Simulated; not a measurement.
Input

```
crystal:
  lattice:
    - [2.710942627, 1.5651634555, 1.8413529659]
    - [-2.710942627, 1.5651634555, 1.8413529659]
    - [0.0, -3.1303269109, 1.8413529659]
  atoms:
    - { symbol: C, position: [0.800224773, 0.800224773, 0.800224773] }
    - { symbol: S, position: [0.5198727499, 0.5198727499, 0.5198727499] }
    - { symbol: O, position: [1.0101024771, 1.0101024771, 1.0101024771] }
basis:
  ecutwfc: 500
kpoints:
  mp_grid: { grid: [6, 6, 6] }
hamiltonian:
  xc: r2scan
  dispersion: d3bj
scf:
  occupations: { method: fixed }
output:
  forces: true
  stress: true
  eigenvalues: true
  write_density: true
  write_potential: true
  elf: true
  volumetric_format: npy
relax:
  adjacent_minimum: "off"
  f_tol: 0.002
  max_steps: 60
  cell: { stress_tol: 0.02, p_target: 5.0 }
```

Run with:

```sh
dft run input.yaml --threads 4 --pin off --max-ram 10240MiB --backend cpu --events-out ev --progress --plain --runs-dir out
```

Below, planes, directions and counts refer to the conventional cell (a = 5.42 Å, b = 5.42 Å, c = 5.52 Å, α = 90.00°, β = 90.00°, γ = 120.00°).

The fields are those of the run's last geometry, not of the input's.

Space group R3m; a structure from a database of computed crystals, not necessarily the ambient phase; computed pressure about 5 GPa in this cell.

Theory: DFT r2SCAN+D3(BJ), scalar-relativistic, plane waves, PAW.

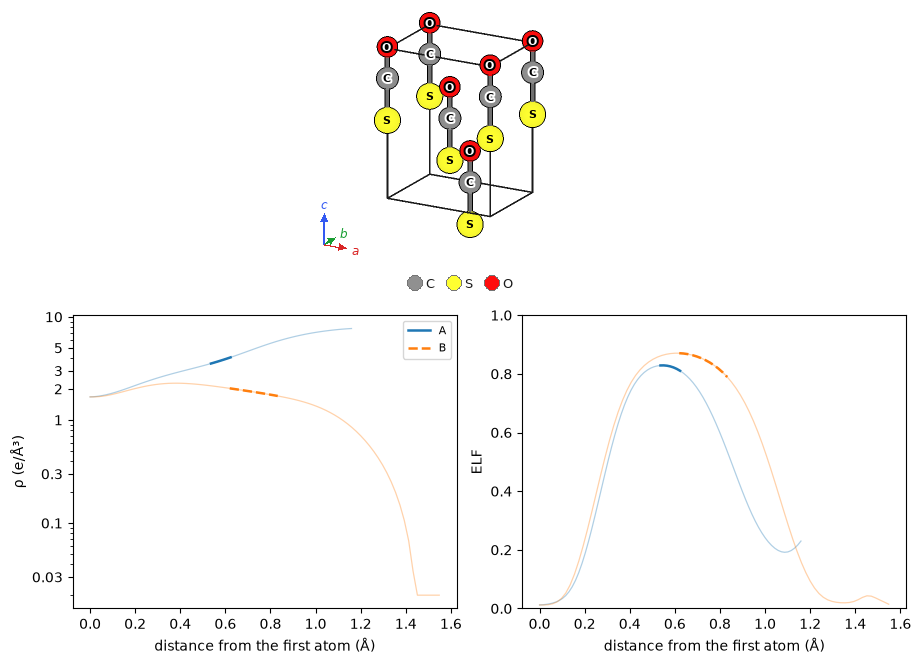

CSO. Valence electron density and electron localisation function along straight lines between neighbouring atoms. Thin, pale parts lie inside the atomic spheres. The structure is drawn too.

Core electrons are frozen (PAW), and the valence fields are smoothed inside the atomic spheres.

Which curve belongs to which contact (C–O and C–S)? The first atom named is at distance zero.

Answer. Curve A: C–O (1.16 Å): ρ at the midpoint is about 3.8 e/Å³; the ELF peaks at about 0.85 between the atoms (inside overlapping PAW spheres, so only a guide): a short, multiple covalent bond. Curve B: C–S (1.55 Å): ρ at the midpoint is about 1.8 e/Å³; the ELF peaks at about 0.85 between the atoms (a covalent bond).

Timing: the r2SCAN+D3(BJ) cell relaxation behind this (3 atoms in its input) took 8.7 s on 4 threads of Arm Neoverse V1, with a peak memory of 0.42 GiB. The host was shared, and the program was a development build.
